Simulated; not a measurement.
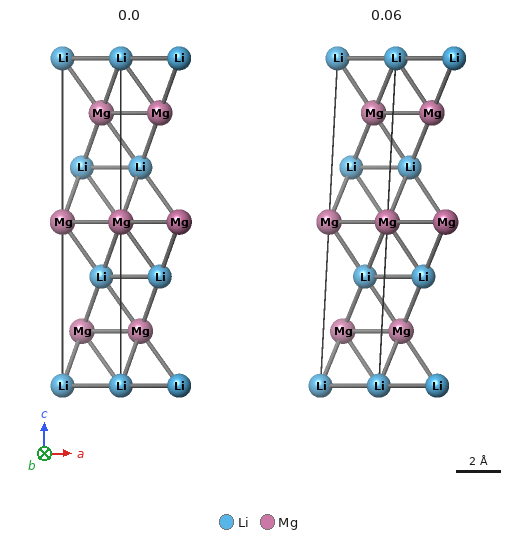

A crystal of LiMg (set up in R-3m), under shear of c along a (cell held, atoms fixed by symmetry), with energies (extrapolated to zero smearing) counted from the relaxed crystal, which is the row at zero. The picture shows the first and the last member. The picture is a ball-and-stick view of the cell of the calculation, repeated 2 × 1 × 1 with one cell outlined, seen along the b axis.

Computed with an electronic-structure code: DFT PBEsol, scalar-relativistic, plane waves, PAW. (plane-wave cutoff 420 eV; k-point mesh 15 × 15 × 4; occupations gaussian; smearing width 0.1 eV; no spin polarisation)

```json
{"strain": "0.0", "energy (meV/atom)": "0.00", "a (Å)": "3.097", "c (Å)": "15.051"}
{"strain": "0.01", "energy (meV/atom)": "?", "a (Å)": "?", "c (Å)": "?"}
{"strain": "0.02", "energy (meV/atom)": "0.20", "a (Å)": "3.097", "c (Å)": "15.054"}
{"strain": "0.03", "energy (meV/atom)": "0.48", "a (Å)": "3.097", "c (Å)": "15.058"}
{"strain": "0.04", "energy (meV/atom)": "0.91", "a (Å)": "3.097", "c (Å)": "15.063"}
{"strain": "0.06", "energy (meV/atom)": "2.26", "a (Å)": "3.097", "c (Å)": "15.078"}
```

Fill in the missing row.

A parabola through three neighbouring rows (0.0, 0.02, 0.03) gives, with Lagrange weights, (0.3333)(0.00) + (1.0000)(0.20) + (−0.3333)(0.48) = 0.04 meV/atom. The calculation gives 0.05 meV/atom (a = 3.097 Å, c = 15.052 Å). The estimate is 0.01 meV/atom too low. From the first member to the last: Li–Mg 3.080 → 3.159 Å, Li–Mg 3.080 → 3.008 Å.

The whole series:

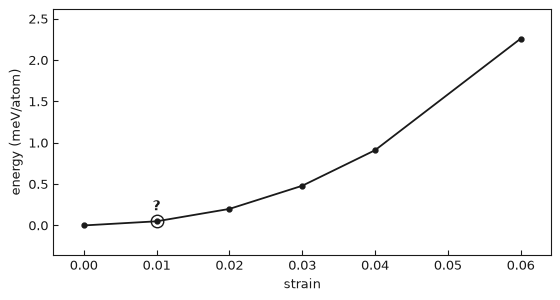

Time and hardware: 6 of the runs behind this (PBEsol single point; inputs of 6 atoms) needed 15 to 23 s of wall time each (median 22 s), on one thread (processor not recorded). Launch command: `dft run input.yaml --threads 1 --pin off --max-ram 1331MiB --backend cpu --events-out ev --progress --plain --runs-dir out`. The program was a development build.
